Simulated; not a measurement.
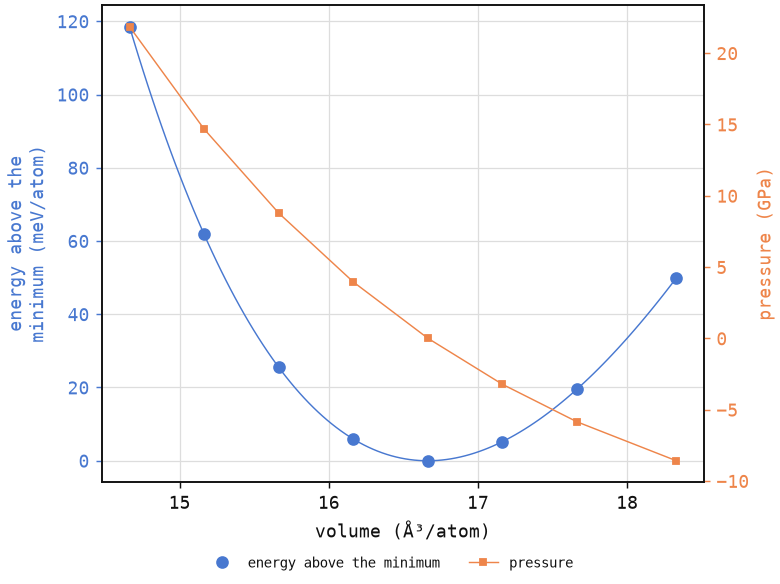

How it was computed, with an electronic-structure code: third-order Birch-Murnaghan fit to density functional energies at scaled volumes of the given relaxed cell, shape and atoms relaxed at each volume (as far as symmetry leaves them free); energies count from the fitted minimum; plane waves with PAW datasets, Γ-centred k mesh. Level: PBEsol, no spin polarisation.

- wave cutoff: 420 eV
- k mesh: 18×18×4
- occupations: Gaussian
- smearing width: 0.1 eV

The given structure:
```cif
data_structure
_symmetry_space_group_name_H-M 'P 1'
_symmetry_Int_Tables_number 1
_cell_length_a 2.8710
_cell_length_b 2.8710
_cell_length_c 9.3381
_cell_angle_alpha 90.000
_cell_angle_beta 90.000
_cell_angle_gamma 120.000
_cell_volume 66.66
loop_
_atom_site_label
_atom_site_type_symbol
_atom_site_fract_x
_atom_site_fract_y
_atom_site_fract_z
_atom_site_occupancy
Ag1 Ag 0.33333 0.66667 0.25000 1
Ag2 Ag 0.66667 0.33333 0.75000 1
Ag3 Ag 0.00000 0.00000 0.00000 1
Ag4 Ag 0.00000 0.00000 0.50000 1
```

**Figure.** Energy above the minimum and pressure against volume for Ag, space group P6_3/mmc (No. 194).

A third-order Birch–Murnaghan fit gives V0 = 16.66 Å³/atom, B0 = 119 GPa and B′ = 5.7. The energy above the minimum is 118.5 meV/atom at volume 14.664 Å³/atom and 50.0 meV/atom at 18.330 Å³/atom; the lowest computed point is at volume 16.664 Å³/atom (0.0 meV/atom). The pressure falls from 21.86 GPa at volume 14.664 Å³/atom to −8.58 GPa at 18.330 Å³/atom, and changes sign near 16.67 Å³/atom. The solid is metallic at every point.

Wall-clock times with 4 atoms in the input, where recorded: PBEsol fixed-volume relaxation (7 runs), 22 to 30 s each on one thread of Arm Neoverse V2; PBEsol cell relaxation, 47 s on one thread of Intel Xeon 6975P-C (Granite Rapids). Launch command of the longest: `dft run input.yaml --threads 1 --pin off --max-ram 3072MiB --backend cpu --events-out ev --progress --plain --runs-dir out`. The times give a sense of scale, and aren't a controlled comparison. The hosts were shared, and the program was a development build.
